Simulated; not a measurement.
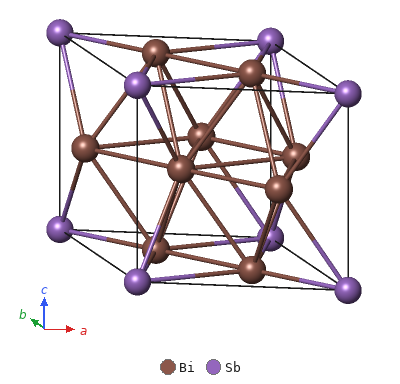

The image is a ball-and-stick drawing of a crystal, viewed from a general direction. Lines trace the edges of the conventional unit cell.

What does the picture show?

Composition: Bi5Sb. It is primitive hexagonal, space group P-62m (No. 189). One cell contains 5 Bi, 1 Sb, 6 atoms in all. Counting contacts within bonding distance, the coordination numbers are Bi 12 and Sb 12.

It goes back to a structure as deposited in the Crystallography Open Database, with elements exchanged, so it need not be a known form of the compound. The geometry is the end of a relaxation with DFT PBE+D3(BJ), scalar-relativistic, plane waves, PAW.

The PBE+D3(BJ) cell relaxation behind this (6 atoms in its input) took 4.5 min on one thread of Intel Xeon Platinum 8259CL (Skylake/Cascade Lake), with a peak memory of 0.69 GiB. The host was shared, and the program was a development build.
